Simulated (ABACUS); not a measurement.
## Energy of CdSe along an even scaling of the cell

System: CdSe (4 atoms in the cell).
Method: Kohn-Sham DFT of a periodic cell, PBEsol, PseudoDojo NC SR 0.4.1 PBEsol standard, no spin polarisation (ABACUS 3.10.1).

The 7 runs differ only in the geometry, by an even scaling of the cell at fixed fractional positions. The structure derives from an entry of the Crystallography Open Database.

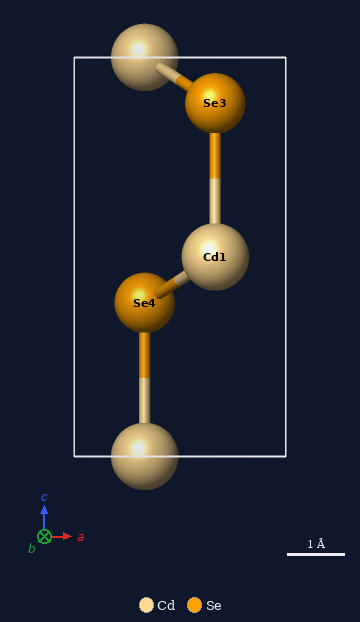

Figure 1. The structure of run 4 (ball-and-stick view of the cell of the calculation, along the b axis; atoms are numbered from 1 in the order of the input). An atom can appear more than once, as a periodic image.

### Input of run 4
```
INPUT_PARAMETERS
suffix              CdSe
calculation         scf
basis_type          pw
pseudo_dir          ./
symmetry            1
dft_functional      pbesol
ecutwfc             103
pseudo_rcut         7
nspin               1
nbands              44
ks_solver           dav
smearing_method     fd
smearing_sigma      0.00367493
scf_thr             1e-08
scf_nmax            100
mixing_type         broyden
mixing_beta         0.7
cal_force           1
cal_stress          1
kpar                4
```

### File STRU of run 4
```
ATOMIC_SPECIES
Cd 112.4140 Cd.upf
Se 78.9710 Se.upf

LATTICE_CONSTANT
1.8897261246

LATTICE_VECTORS
4.3000000000 0.0000000000 0.0000000000
-2.1500000000 3.7239092363 0.0000000000
0.0000000000 0.0000000000 7.0200000000

ATOMIC_POSITIONS
Direct

Cd
0.0
2
0.6666666667 0.3333333333 0.5000000000 1 1 1
0.3333333333 0.6666666667 0.0000000000 1 1 1

Se
0.0
2
0.6666666667 0.3333333333 0.8850000000 1 1 1
0.3333333333 0.6666666667 0.3850000000 1 1 1
```

### File KPT of run 4
```
K_POINTS
0
Gamma
7 7 4 0 0 0
```

Command:
```bash
OMP_NUM_THREADS=1 mpirun -np 4 abacus > log
```

Run 6 differs from it as follows:
```diff
-4.3000000000 0.0000000000 0.0000000000
--2.1500000000 3.7239092363 0.0000000000
-0.0000000000 0.0000000000 7.0200000000
+4.3565854364 0.0000000000 0.0000000000
+-2.1782927182 3.7729136617 0.0000000000
+0.0000000000 0.0000000000 7.1123790148
```

### Results, with one run withheld

```tsv
run	volume per atom (Å³)	free energy per atom, from the lowest run given (meV)	pressure (GPa)	gap on the mesh (eV)
1	26.416	20.87	3.94	0.70
2	26.978	9.43	2.54	0.66
3	27.540	2.64	1.29	0.62
4	28.102	0.00	0.18	0.58
5	28.665	1.06	−0.82	0.54
6	29.227	?	?	?
7	29.789	12.74	−2.50	0.46
```

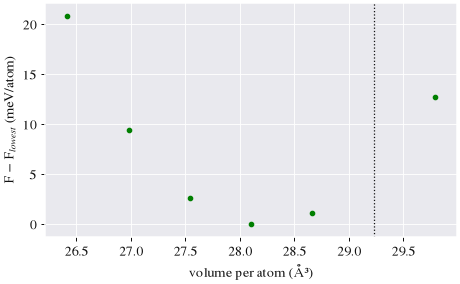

Figure 2. Free energy per atom of the runs given; the dotted line marks run 6.

Estimate the energy of run 6 from the others.

A cubic polynomial in V^(−2/3) (the Birch–Murnaghan form), fitted to the 6 runs given, misses them by under 0.01 meV per atom. With x = V^(−2/3) − 0.10876 Å⁻², it reads F = 0.5754 + 1514.8 x + 8.8751e+05 x² + 2.9051e+06 x³ (meV per atom). At run 6 it gives 5.43 meV per atom, and the run itself gives 5.43. The slope of the fit gives a pressure −dF/dV of −1.68 GPa there, and the run prints −1.71 GPa. The fit has its minimum at 28.213 Å³ per atom, where V d²F/dV² gives 51.7 GPa. Cell shape and fractional positions are held, so this is the stiffness under even scaling; the relaxed bulk modulus wasn't computed. The gap on the mesh goes, without turning, from 0.70 eV in run 1 to 0.46 eV in run 7; run 6 has 0.50 eV. These are gaps of this functional on this mesh, which can miss the band edges; they aren't the measured gap.

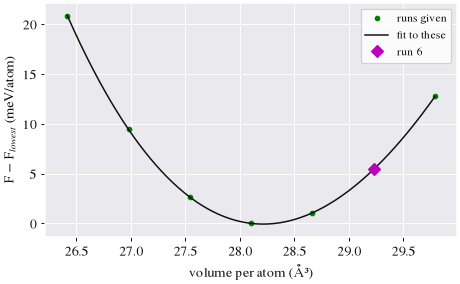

Figure 3. The fit and the withheld run.

### Some lines of the output (run 6)
```
[...]
                             Volume (A^3) = 116.906
 E_Fermi        0.5223131131         7.1064344787
 E_Fermi        0.5447667570         7.4119319766
 E_Fermi        0.5403150386         7.3513632405
 E_Fermi        0.5399769991         7.3467639773
 E_Fermi        0.5406286371         7.3556299660
 E_Fermi        0.5407875308         7.3577918265
 E_Fermi        0.5407924107         7.3578582208
 E_KS(sigma->0) -1185.4325257309     -16128.6369444717
 E_Fermi        0.5408190504         7.3582206729
 final etot is -16128.63699 eV
 EFERMI = 7.3582206729 eV
 TOTAL-PRESSURE: -17.088104 KBAR
 !FINAL_ETOT_IS -16128.6369901287398534 eV
```

Timing: 7 timed runs behind this (PBEsol equation of state; inputs of 4 atoms) needed 49 to 59 s of wall time each (median 51 s), on 4 MPI ranks of Intel Xeon 6975P-C (Granite Rapids). The hosts were shared with other jobs, which can slow a run.
